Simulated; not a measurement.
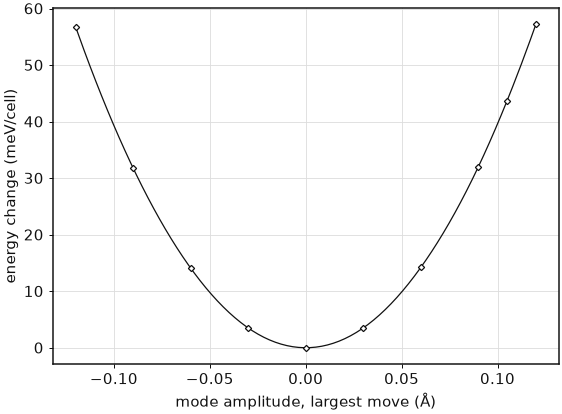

Figure. Energy change against mode amplitude for Rb₂MgF₄, space group I4/mmm (No. 139).

The energy rises on both sides of the starting structure, which is therefore a minimum along this path. The energy change is 56.8 meV/cell at mode amplitude −0.120 Å and 57.2 meV/cell at 0.120 Å; the lowest computed point is at mode amplitude 0.000 Å (0.0 meV/cell), and no other minimum shows. The harmonic force constant k (E = k x²/2 near the start) is 7.83 eV/Å². The phonon wavenumber is 111 cm⁻¹.

How it was computed, with an electronic-structure code: a normal mode of the cell frozen into a crystal at growing amplitude, by plane-wave density functional theory with PAW datasets, free energies less that of the undisturbed cell; scalar-relativistic. Level: PBE, no spin polarisation.

- wave cutoff: 420 eV
- k mesh: 8×8×8
- occupations: Gaussian
- smearing width: 0.05 eV
- k shift: (0, 0, 0) (mesh steps)
- start: relaxed

Starting cell:
```
CELL_PARAMETERS angstrom
-2.06566 2.06566 7.01537
2.06566 -2.06566 7.01537
2.06566 2.06566 -7.01537
ATOMIC_POSITIONS crystal
Rb 0.64793 0.64793 0.00000
Rb 0.35207 0.35207 0.00000
Mg 0.00000 0.00000 0.00000
F 0.00000 0.50000 0.50000
F 0.50000 0.00000 0.50000
F 0.85578 0.85578 0.00000
F 0.14422 0.14422 0.00000
```

Displacement pattern for amplitude 1 (x, y, z for each atom, in the order of the cell):
```json
{"atom": "Rb1", "x": "0.00", "y": "0.00", "z": "1.00"}
{"atom": "Rb2", "x": "0.00", "y": "0.00", "z": "-1.00"}
{"atom": "Mg3", "x": "0.00", "y": "0.00", "z": "0.00"}
{"atom": "F4", "x": "0.00", "y": "0.00", "z": "0.00"}
{"atom": "F5", "x": "0.00", "y": "0.00", "z": "0.00"}
{"atom": "F6", "x": "0.00", "y": "0.00", "z": "-0.18"}
{"atom": "F7", "x": "0.00", "y": "0.00", "z": "0.18"}
```

Cost: 10 of the runs behind this (PBE single point; inputs of 7 atoms) took 6.7 to 10 s of wall time each (median 6.7 s), on 2 threads of Arm Neoverse V2. Launch command: `dft run input.yaml --threads 2 --pin off --max-ram 5120MiB --backend cpu --events-out ev --progress --plain --runs-dir out`. The hosts were shared with other jobs. The program was a development build.
